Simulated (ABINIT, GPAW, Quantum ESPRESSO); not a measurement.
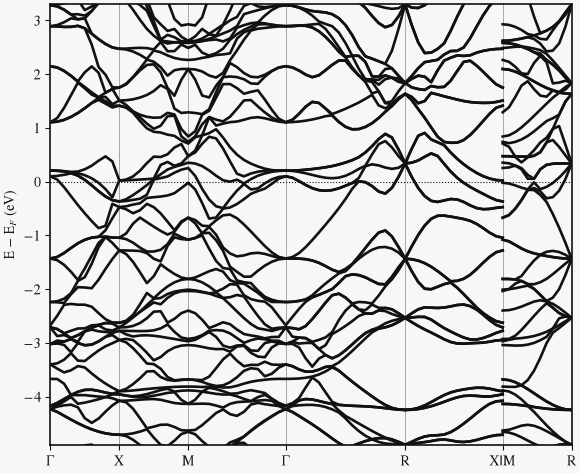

Band structure. Energies are counted from the Fermi level.

Question: Which system does the plot belong to?
A. Mo$_{3}$Ir, space group Pm-3n, 8 atoms in the cell (cubic a = 5.003 Å); PBEsol
B. CdI2-type ZrSe$_{2}$, space group P-3m1 (No. 164), 3 atoms in the cell (a = 3.798 Å, c = 6.192 Å (hexagonal axes)); PBE
C. rocksalt SrO, space group Fm-3m (No. 225), 2 atoms in the primitive cell (cubic a = 5.133 Å); PBE
D. zincblende MgSe, space group F-43m, 2 atoms in the primitive cell, the cell as VASP's run set it (cubic a = 5.938 Å); PBE

Answer: A. A metal: bands cross the Fermi level along this path. At R the nearest levels lie 1.44 eV below and 0.34 eV above the Fermi level. A simple cubic lattice: the path Γ–X–M–Γ–R–X|M–R runs through the special points of its Brillouin zone.

Method: PBEsol, PAW data sets generated in the run's folder for this functional, no spin polarisation, no spin-orbit coupling, 6×6×6 k mesh, 600 eV cutoff, Fermi-Dirac smearing of 0.05 eV (GPAW).

Spin-orbit coupling is left out, which matters for Ir. The cell is at −11 GPa in this functional. The cell comes from a database of computed structures, and whether it is the stable form of this composition wasn't checked. Bands are joined in order of energy, so crossings between the computed points show as kinks or gaps.

Wall time: PBE band structure in Quantum ESPRESSO (2 atoms), 67 s, on one thread of Arm Neoverse V1 or Arm Neoverse V2. The hosts were shared with other jobs.
